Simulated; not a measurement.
System: MnNi, space group P4/mmm (No. 123).

The given structure:
```
CELL_PARAMETERS angstrom
2.61000 0.00000 0.00000
0.00000 2.61000 0.00000
0.00000 0.00000 3.49000
ATOMIC_POSITIONS crystal
Mn 0.00000 0.00000 0.00000
Ni 0.50000 0.50000 0.50000
```

One of the inputs:
```
crystal:
  lattice:
    - [2.61, 0.0, 0.0]
    - [0.0, 2.61, 0.0]
    - [0.0, 0.0, 3.49]
  atoms:
    - { symbol: Mn, position: [0.0, 0.0, 0.0], spin: 4.0 }
    - { symbol: Ni, position: [0.5, 0.5, 0.5], spin: 2.0 }
basis:
  ecutwfc: 420
kpoints:
  mp_grid: { grid: [16, 16, 12] }
hamiltonian:
  xc: pbe
scf:
  occupations: { method: gaussian, width: 0.1 }
  lower_state_search: "off"
output:
  forces: true
  stress: true
  eigenvalues: true
  populations: true
magnetization:
  spin_polarized: true
relax:
  adjacent_minimum: "off"
  f_tol: 0.01
  max_steps: 60
  cell: { stress_tol: 0.05 }
```

Computed with an electronic-structure code: several magnetic starts of one crystal ranked with cell and atoms relaxed in each order, signs over the magnetic atoms (u up, d down), a propagation vector with a half doubling the cell with reversed moments; plane-wave DFT of a periodic cell. Level: PBE.

```json
{"setting": "cell charge", "value": "0 e"}
{"setting": "exact exchange fraction", "value": "0"}
{"setting": "potentials", "value": "PAW default"}
{"setting": "wave cutoff", "value": "420 eV"}
{"setting": "k mesh", "value": "16x16x12"}
{"setting": "occupation rule", "value": "Gaussian"}
{"setting": "occupation width", "value": "0.1 eV"}
```

The k mesh is that of the cell as given; doubled cells use half as many points along the doubled vectors; key: 1 = non-magnetic; 2 = ferromagnetic; 3 = antiferromagnetic doubled q=(0 1/2 0).

What does the calculation give for the energy above the lowest of each magnetic start?

Among these starts the lowest is no. 3; the next, no. 2, is 15 meV/atom higher. In rising order: no. 3 (0), no. 2 (15), no. 1 (138), in meV/atom. The largest site moment, in μB, is 0.000 for no. 1, 3.458 for no. 2 and 3.200 for no. 3. The final order is non-magnetic for no. 1, ferromagnetic for no. 2 and antiferromagnetic for no. 3.

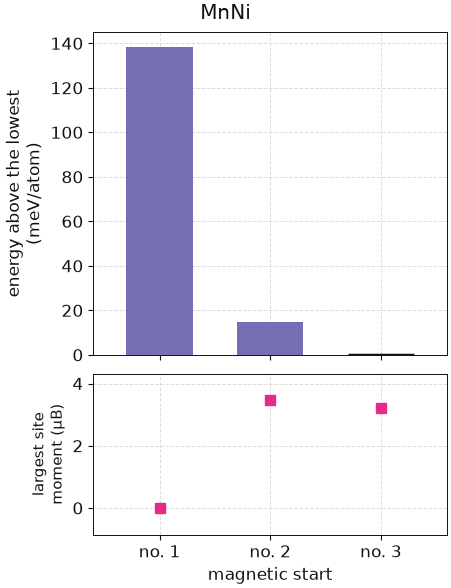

Run times: 3 timed runs behind this (PBE cell relaxation; inputs of 2 to 4 atoms) took 48 s to 5.9 min of wall time each, on 2 threads (processor not recorded). The program was a development build.
